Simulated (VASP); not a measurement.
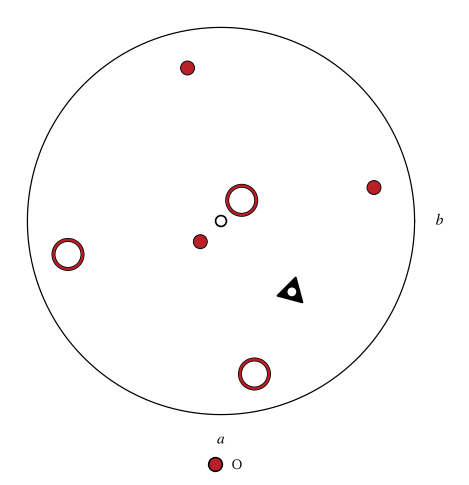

For MgO2, the geometry relaxed with VASP Kohn-Sham DFT of a periodic cell, RPBE with D4, VASP PAW PBE potentials, recommended (VASP): directions from one magnesium atom at (0, 0, 0) to its bonded neighbours, in stereographic projection down c (filled: above the plane of the page or in it, open: below). The drawing is computed from the coordinates (standard cell, symmetry found to 0.002 Å).

Neighbours are counted up to 2.53 Å for O. The symmetry elements of the site are drawn in: heavy lines are mirror planes (a heavy rim: a mirror in the plane of the page); lens, triangle, square and hexagon are 2-, 3-, 4- and 6-fold axes, a lens in an open square is −4, a triangle in an open hexagon −6; thin dashed diameters join the ends of axes that lie in the page; a small open circle marks inversion.

```
Mg O
1.0
     4.86865    0.00000    0.00000
     0.00000    4.86865    0.00000
     0.00000    0.00000    4.86865
Mg O
4 8
Direct
  0.00000 0.00000 0.00000
  0.50000 0.00000 0.50000
  0.50000 0.50000 0.00000
  0.00000 0.50000 0.50000
  0.58971 0.91029 0.08971
  0.91029 0.08971 0.58971
  0.08971 0.58971 0.91029
  0.41029 0.41029 0.41029
  0.58971 0.58971 0.58971
  0.91029 0.41029 0.08971
  0.08971 0.91029 0.41029
  0.41029 0.08971 0.91029
```

How many neighbours are there, and at what angles?

Answer. 6: 6 O at 2.09 Å. Angles between bonds: 87° (6×), 93° (6×), 180° (3×).

What is the site's symmetry in the crystal?

Answer. Point group -3 (S6), order 6: one threefold axis, an inversion centre. In Pa-3 (No. 205) this is Wyckoff position 4a.

Run time: the RPBE+D4 cell relaxation behind this (12 atoms in its input) took 5.8 min (wall time) on one MPI rank of Intel Xeon Platinum 8375C (Ice Lake). Launch command: `mpirun -np 1 vasp_std > vasp.out`. The host was shared with other jobs, which can slow a run.
